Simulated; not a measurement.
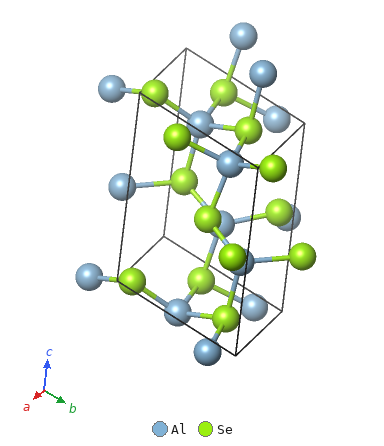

Drawn in the ball-and-stick manner and seen slightly off an axis. Thin lines show the simulation cell, with boundary atoms drawn in all their periodic places. The first bonded neighbours in the surrounding cells are also shown.

Full input:
```yaml
crystal:
  lattice:
    - [5.9096895793, -3.3894957796, 0.0001869798]
    - [5.9096895793, 3.3894957796, 0.0001869798]
    - [-3.8136890761, 0.0, 6.3308388061]
  atoms:
    - { symbol: Al, position: [0.5548676402, 0.3617304331, 0.8706173321] }
    - { symbol: Al, position: [0.3617304331, 0.5548676402, 0.3706173321] }
    - { symbol: Al, position: [0.8650950749, 0.7337665943, 0.8827043466] }
    - { symbol: Al, position: [0.7337665943, 0.8650950749, 0.3827043466] }
    - { symbol: Se, position: [0.9126039146, 0.0905620086, 0.0121406704] }
    - { symbol: Se, position: [0.0905620086, 0.9126039146, 0.5121406704] }
    - { symbol: Se, position: [0.2424090477, 0.4147426487, 0.9864339527] }
    - { symbol: Se, position: [0.4147426487, 0.2424090477, 0.4864339527] }
    - { symbol: Se, position: [0.5732786444, 0.7511460033, 0.9981047084] }
    - { symbol: Se, position: [0.7511460033, 0.5732786444, 0.4981047084] }
  host: atoms
kpoints:
  mp_grid: { grid: [4, 4, 2] }
  band_path:
    path:
      - [0.0, 0.0, 0.0]
      - [-0.3620787467, 0.3620787467, 0.0]
      - [-0.6379212533, -0.3620787467, 0.0]
      - [-0.5, -0.5, 0.0]
      - [-0.5, -0.5, 0.5]
      - [-0.7304036201, -0.2695963799, 0.5]
      - [-0.2695963799, 0.2695963799, 0.5]
      - [0.0, 0.0, 0.5]
      - [-0.5, 0.0, 0.5]
      - [0.135417, -0.135417, 0.0]
    npoints: 1
hamiltonian:
  xc:
    exchange: pbe
    correlation: pbe
    exx: { coeff: inverse_dielectric }
scf:
  occupations: { method: fixed }
  n_extra_bands: 6
output:
  forces: true
  stress: true
  eigenvalues: true
```

The calculation: DFT, dielectric-dependent PBE0 (fraction 1/eps_inf of PBE), plane waves, PAW, with a 420 eV plane-wave basis, 4×4×2 k-points, no spin polarisation.

What does the calculation say: metal or gapped?

An insulator at this level, with a gap of 3.03 eV, indirect; the smallest direct gap is 3.05 eV.

Which way would the volume go on relaxing?

The computed pressure is 0.5 GPa (compressed: it would expand).

The model was built from a structure listed in the Materials Project. Earlier steps of the study may have refined or changed the cell and positions. It went into a calculation with the program.

The run behind this (10 atoms in its input) took 3.6 min of wall time on one NVIDIA H100 GPU, with 2 threads of AMD EPYC 7R13 (Zen 3). The machine was shared with other jobs. The program was a development build.
